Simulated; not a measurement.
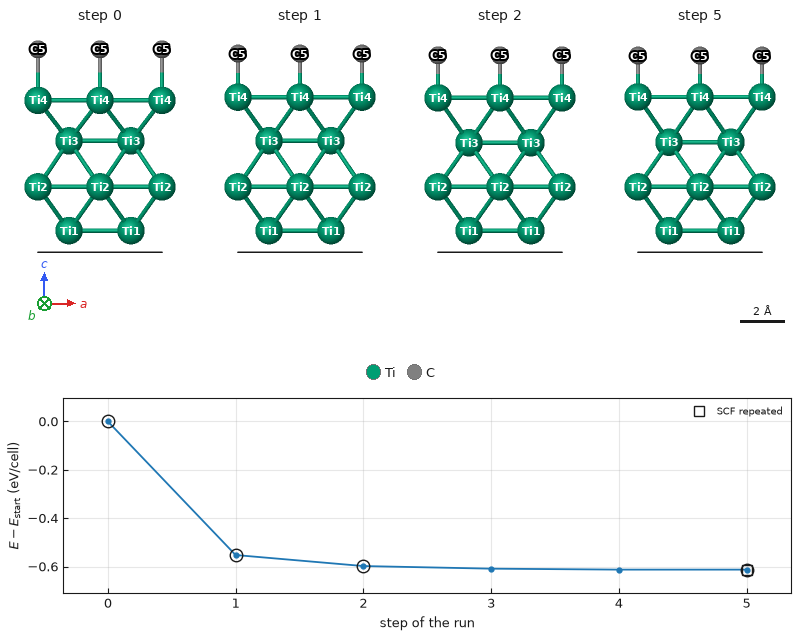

Frames of a constrained relaxation of a slab of composition Ti4C (cut from the Fm-3m phase), marked on the history of the run. A ball-and-stick model of the 2 × 2 repeat of the cell, outlined in the plane, without the vacuum, seen along the b axis.

Case: C put at a top Ti site. The slab is the (1 0 0) face of Ti with C on it. 2 atoms are held fixed.

The calculation used DFT PBEsol, scalar-relativistic, plane waves, PAW.

Input
```yaml
crystal:
  lattice:
    - [2.8679135958, 0.0, 0.0]
    - [0.0, 2.8679135958, 0.0]
    - [0.0, 0.0, 25.0837634544]
  atoms:
    - { symbol: Ti, position: [0.5, 0.5, 0.3388646212] }
    - { symbol: Ti, position: [0.0, 0.0, 0.4197105897] }
    - { symbol: Ti, position: [0.5, 0.5, 0.5045747292] }
    - { symbol: Ti, position: [0.0, 0.0, 0.579220464] }
    - { symbol: C, position: [0.0, 0.0, 0.6733052294] }
basis:
  ecutwfc: 420
kpoints:
  mp_grid: { grid: [10, 10, 1] }
hamiltonian:
  xc: pbesol
scf:
  occupations: { method: gaussian, width: 0.1 }
output:
  forces: true
  eigenvalues: true
  write_density: true
  write_potential: true
  elf: true
  volumetric_format: npy
relax:
  adjacent_minimum: "off"
  f_tol: 0.03
  max_steps: 70
  constraints: [{ sites: [0, 1] }]
efield:
  axis: 3
  dipole_correction: true
  ramp_width: 0.04
```

Run as
```bash
dft run input.yaml --threads 1 --pin off --max-ram 2560MiB --backend cpu --events-out ev --progress --plain --runs-dir out
```

Question: Describe the path.

Answer: After 4 accepted moves (5 points after the start) the energy has fallen by 0.613 eV per cell of the calculation. Largest force component left free by the constraints: 2.2 eV/Å at the start, 0.0091 eV/Å at the end. 1 step only repeated the SCF at the same geometry. The largest move is that of C5, 0.29 Å along the normal (−c). By element the largest moves are C 0.29 Å, Ti 0.16 Å. The cell stays as it was. Near-neighbour distances that change, for instance: Ti4–C5 2.360 → 1.915 Å, Ti3–Ti4 2.760 → 2.917 Å, Ti2–Ti3 2.940 → 2.893 Å. From step 0 to 1: C5 moves most (0.19 Å), energy −0.552 eV per cell of the calculation. From step 1 to 2: Ti3 moves most (0.09 Å), energy −45.6 meV per cell of the calculation. From step 2 to 5: Ti4 moves most (0.04 Å), energy −14.8 meV per cell of the calculation.

Limits of the set-up: the periodic images lie only 2.9 Å apart, so the values are limited by the cell's size.

Time and hardware: the PBEsol relaxation behind this (5 atoms in its input) took 1.8 min of wall time on one thread of Intel Xeon Platinum 8375C (Ice Lake), with a peak memory of 0.5 GiB. The host was shared with other jobs. The program was a development build.
